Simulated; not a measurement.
## PbTe: band-structure calculation

The run: band-structure calculation of PbTe (I4/mmm, 2 atoms in the cell). Method and program: DFT, PBEsol, all-electron LAPW, scalar-relativistic, no spin polarisation.

The structure derives from an entry of the Crystallography Open Database. It belongs to a series of runs on one base structure; here: equal xx and yy strain of -1 %. Figures and captions count atoms from 1; the log counts them from 0 in places.

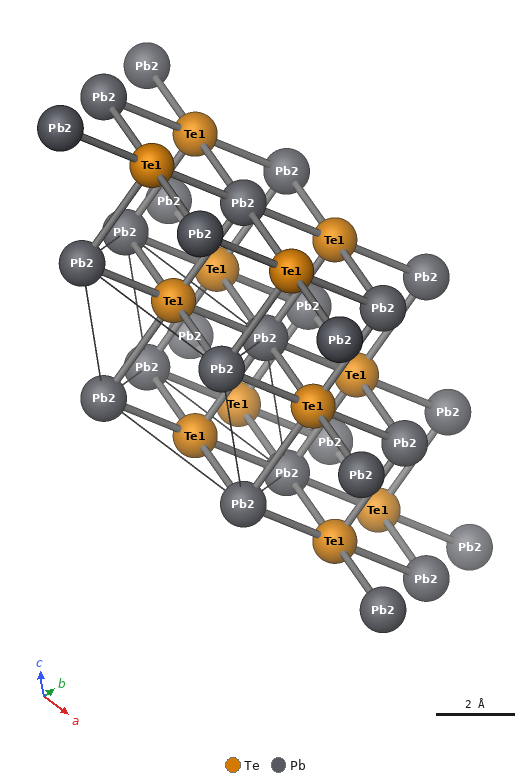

**Figure 1.** The structure (ball-and-stick view of the reduced cell, repeated 2 × 2 × 2, seen slightly off an axis; atoms are numbered from 1 in the order of the input). Near neighbours in the crystal (not all of them lie inside the picture): Te has 6 Pb at 3.19 to 3.23 Å; Pb has 6 Te at 3.19 to 3.23 Å.

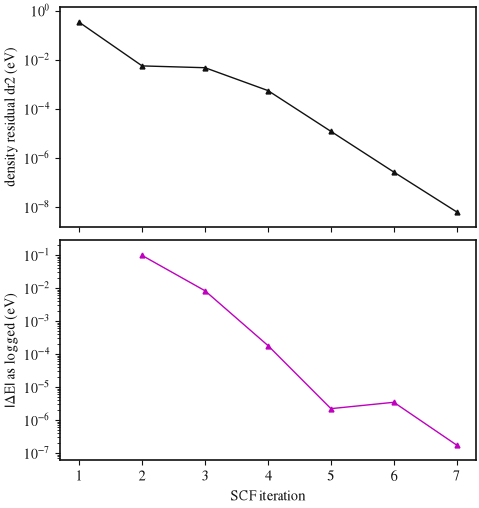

**Figure 2.** Convergence of the self-consistent field: density residual dr2 and size of the energy change against the SCF iteration. The residual falls at every step.

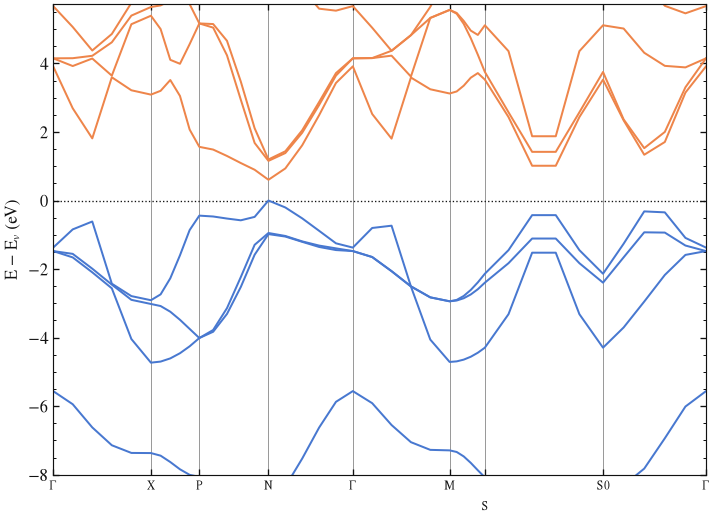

**Figure 3.** Band structure along Γ–X–P–N–Γ–M–S–S0–Γ, with energies from the valence-band top. There is a gap of 0.61 eV on this path, direct, at N.

The input that produced these results follows, with the program's output.

### The input
```yaml
crystal:
  lattice:
    - [0.0, 3.19473, 3.227]
    - [3.19473, 0.0, 3.227]
    - [3.19473, 3.19473, 0.0]
  atoms:
    - { symbol: Te, position: [0.5, 0.5, 0.5] }
    - { symbol: Pb, position: [0.0, 0.0, 0.0] }
kpoints:
  mp_grid: { grid: [10, 10, 10] }
  band_path:
    path:
      - [0.0, 0.0, 0.0]
      - [0.0, 0.5, 0.5]
      - [0.25, 0.75, 0.5]
      - [0.0, 0.5, 0.0]
      - [0.0, 0.0, 0.0]
      - [0.5, 0.5, 0.0]
      - [0.3725125, 0.6274875, 0.0]
      - [-0.3725125, 0.3725125, 0.0]
      - [0.0, 0.0, 0.0]
    npoints: 5
scf:
  occupations: { method: fermi_dirac, width: 0.03 }
hamiltonian:
  xc: pbesol
  pseudopotentials: { kind: all_electron, lapw: { basis_error: 0.0005 } }
output:
  forces: true
  stress: true
  eigenvalues: true
```

Launched with:
```bash
dft run input.yaml --threads 1 --pin off --max-ram 3072MiB --backend cpu --events-out ev --progress --plain --runs-dir out
```

### Output
```
LAPW: plane waves up to 7.238 Å⁻¹, error target 5.0e-4 eV per atom; small_component_spin mean_spin; Te in spheres of 1.565 Å, 24 of its electrons in bands, Dirac shells []; Pb in spheres of 1.630 Å, 36 of its electrons in bands, Dirac shells [] (how accurate: hamiltonian.pseudopotentials.lapw.basis_error, Limitations)
Engine: dft, x86_64-unknown-linux-gnu
Pseudopotentials: kind: all_electron
Pseudopotential: Te, LAPW, valence charge 24, lapw/all_electron/scalar/gaussian/Te, Koelling and Harmon's equation, gaussian nucleus
Pseudopotential: Pb, LAPW, valence charge 36, lapw/all_electron/scalar/gaussian/Pb, Koelling and Harmon's equation, gaussian nucleus
Functional definition: PBEsol
  exchange = pbesol_x
  correlation = pbesol_c
Crystal: 2 atoms, lattice volume = 65.871 Å³
Basis set: ecut = 199.60849050066136 eV, 411 PW (Γ), exchange–correlation at level 2
Bands: 36, of which v1, the nominal top of the filled ones, is band 30 counted from 1 (29 counted from 0)
Symmetry: 16 space group operations
Space group: I4/mmm (ITA 139), of the structure as read, at distance tolerance 4.0e-5 Å
k-points: 102 of 1000
Non-local potential: Te, projectors of the file, none
Non-local potential: Pb, projectors of the file, none
Initial density: superposition of atomic densities (chi_scale 0.1, normalization cell, long waves kept (reshape's long-wave potential 0.00 eV rms))
Initial wavefunctions: plane waves of lowest kinetic energy (no species holds an atomic orbital)
Functional: x = pbesol(κ = 0.804, μ = 0.12345679012345678), c = pbesol(β = 0.046)
iter 1 solved again at ethr=5.54e-4 eV; its pass at ethr=1.00e-1 eV (dr2=3.32e-1 eV) is discarded
SCF iter   1: F=—  HF=-752721.943145 eV  |F-HF|=—  |Δ(HF+E_count)|=         —  Δρ=1.43e-2  dr2=3.32e-1  ethr=5.54e-4  ⟨swp⟩=2.7  Hψ=22835  notcnv=0
preconditioner: auto → none  [insulator: Δε(μ)=0.714 eV  Ē_g=16.048 eV  σ=0.030 eV  W_gap=1.00  n_scr=14 (ndim 8)  ℏωp=20.5 eV  f_vac=0.097  D(μ)=0.00/eV (n_scr^D=0)  ε∞_Penn≈2.6]
iter 2 solved again at ethr=9.27e-6 eV; its pass at ethr=5.54e-4 eV (dr2=5.56e-3 eV) is discarded
SCF iter   2: F=—  HF=-752721.845771 eV  |F-HF|=—  |Δ(HF+E_count)|=   9.74e-2  Δρ=3.45e-3  dr2=5.57e-3  ethr=9.27e-6  ⟨swp⟩=2.0  Hψ=19164  notcnv=0
SCF iter   3: F=—  HF=-752721.837490 eV  |F-HF|=—  |Δ(HF+E_count)|=   8.28e-3  Δρ=2.23e-3  dr2=4.70e-3  ethr=9.27e-6  ⟨swp⟩=2.2  Hψ=11509  notcnv=0
SCF iter   4: F=—  HF=-752721.837671 eV  |F-HF|=—  |Δ(HF+E_count)|=   1.81e-4  Δρ=7.83e-4  dr2=5.52e-4  ethr=7.84e-6  ⟨swp⟩=2.0  Hψ=10914  notcnv=0
SCF iter   5: F=—  HF=-752721.837673 eV  |F-HF|=—  |Δ(HF+E_count)|=   2.22e-6  Δρ=1.29e-4  dr2=1.21e-5  ethr=9.20e-7  ⟨swp⟩=2.0  Hψ=10914  notcnv=0
SCF iter   6: F=—  HF=-752721.837676 eV  |F-HF|=—  |Δ(HF+E_count)|=   3.46e-6  Δρ=1.84e-5  dr2=2.67e-7  ethr=2.02e-8  ⟨swp⟩=2.0  Hψ=10914  notcnv=0
SCF iter   7: F=-752721.837677 eV  HF=-752721.837677 eV  |F-HF|=5.82e-9  |Δ(HF+E_count)|=   1.74e-7  Δρ=2.91e-6  dr2=6.37e-9  ethr=4.46e-10  ⟨swp⟩=2.9  Hψ=11063  notcnv=0
SCF 1 converged in 7 iterations: F = -752721.837677 eV  dr2 = 6.37e-9
NSCF: frozen V_eff on 41 k-points
SCF converged after 7 iterations
Free energy (F): -752721.837677 eV
Harris-Foulkes:  -752721.837677 eV  (|F-HF|=5.82e-9)
Internal energy: -752721.837676 eV  (E = F + TS)
E sigma→0 (E₀):  -752721.837676 eV
Entropy (-TS):   -0.000000 eV (-0.000 meV/atom)
Fermi energy:    12.428093 eV
--- Per-component energies (eV) ---
  E_band       = -3385.376533
  E_kinetic    = 849891.030056
  E_xc         = -15139.545618
  E_electrostatic = -1587473.322114  (all electrons and nuclei)
  E_smearing   = -0.000000  (= −TS)
  E_closure    = 0.000000  (closes the sum)
  E_atoms      = -752713.611654  (free atoms, spherical and without spin; not in F)
  Σ components = -752721.837677   (vs F -752721.837677, Δ=0.00e0)
  Basis errors (estimates in eV, not in F): energy 1.8e-4 per atom: plane waves 1.7e-4 (8.9e-5 summed), levels above the bands 1.1e-101, relativity 3.3e-9, radial functions 1.3e-5, core shells 1.2e-8; eigenvalues (radial functions only) 1.3e-6; not estimated: angular momenta, meshes, grids; target (lapw.basis_error) 5.0e-4; muffin-tin radii Te 1.565 Å, Pb 1.630 Å
--- Forces (eV/Å), atoms counted from 1 ---
  atom   1  Te    -0.00000000     0.00000000     0.00000000
  atom   2  Pb     0.00000000    -0.00000000     0.00000000
  max |Σ_I F_I| component: 1.11e-29 eV/Å
--- Stress (GPa, compression-positive) ---
        1.140360       0.000000      -0.000000
        0.000000       1.140360      -0.000000
       -0.000000      -0.000000      -0.139918
  P = ⅓ Tr σ = 0.7136 GPa (7.136 kbar)
--- Band table (eV; the first three rows and the last of 102) ---
  k-point 0: bands = ["-146.5281", "-127.2718", "-116.3212", "-116.3195", "-116.3195", "-116.3191", "-116.3185", "-116.3165", "-116.3165", "-96.6313", "-96.6312", "-96.6312", "-69.0641", "-69.0593", "-69.0593", "-24.0790", "-24.0778", "-24.0722", "-24.0717", "-24.0717", "-4.5782", "-4.5756", "-4.5648", "-4.5648", "-4.5633", "-0.1264", "6.5639", "10.6500", "10.6500", "10.7512", "16.0403", "16.2747", "16.2747", "17.7983", "17.8585", "17.8585"]
  k-point 1: bands = ["-146.5281", "-127.2718", "-116.3212", "-116.3195", "-116.3195", "-116.3191", "-116.3185", "-116.3165", "-116.3165", "-96.6313", "-96.6312", "-96.6312", "-69.0641", "-69.0593", "-69.0593", "-24.0789", "-24.0778", "-24.0721", "-24.0716", "-24.0716", "-4.5795", "-4.5772", "-4.5643", "-4.5633", "-4.5620", "-0.0374", "6.2509", "10.6795", "10.7292", "10.8765", "15.5553", "15.7709", "15.8429", "17.6651", "18.0204", "18.0533"]
  k-point 2: bands = ["-146.5281", "-127.2718", "-116.3212", "-116.3195", "-116.3195", "-116.3191", "-116.3185", "-116.3165", "-116.3165", "-96.6313", "-96.6312", "-96.6312", "-69.0641", "-69.0593", "-69.0593", "-24.0789", "-24.0777", "-24.0720", "-24.0716", "-24.0715", "-4.5835", "-4.5818", "-4.5636", "-4.5588", "-4.5576", "0.2233", "5.4981", "10.7704", "10.8106", "11.2419", "14.6129", "14.9108", "14.9981", "17.7232", "18.5680", "18.5846"]
  k-point 101: bands = ["-146.5281", "-127.2718", "-116.3212", "-116.3195", "-116.3195", "-116.3191", "-116.3185", "-116.3165", "-116.3165", "-96.6313", "-96.6312", "-96.6312", "-69.0641", "-69.0593", "-69.0593", "-24.0785", "-24.0781", "-24.0724", "-24.0707", "-24.0707", "-4.6500", "-4.5743", "-4.5637", "-4.5364", "-4.5364", "1.5982", "4.8343", "7.4144", "9.1844", "9.1844", "15.2481", "17.6867", "17.6867", "18.8302", "22.4806", "23.1706"]
```

### Summary

| quantity | value |
| --- | --- |
| outcome | converged |
| space group (tolerance 0.01 Å) | I4/mmm (139) |
| electrons in bands | 60 |
| free energy | −752721.8377 eV |
| Fermi energy | 12.428 eV |
| pressure | 0.71 GPa |
| electronic character | gap of 0.61 eV |
| largest force (length of the vector) | under 0.001 eV/Å |
| hardware | 1 thread of Intel Xeon @ 2.50GHz (Skylake/Cascade Lake), 128 GiB of memory available, shared host |
| wall time | 48 s |
| peak memory | 0.6 GiB |

### Remarks

Spin–orbit coupling is left out, which matters for Pb.
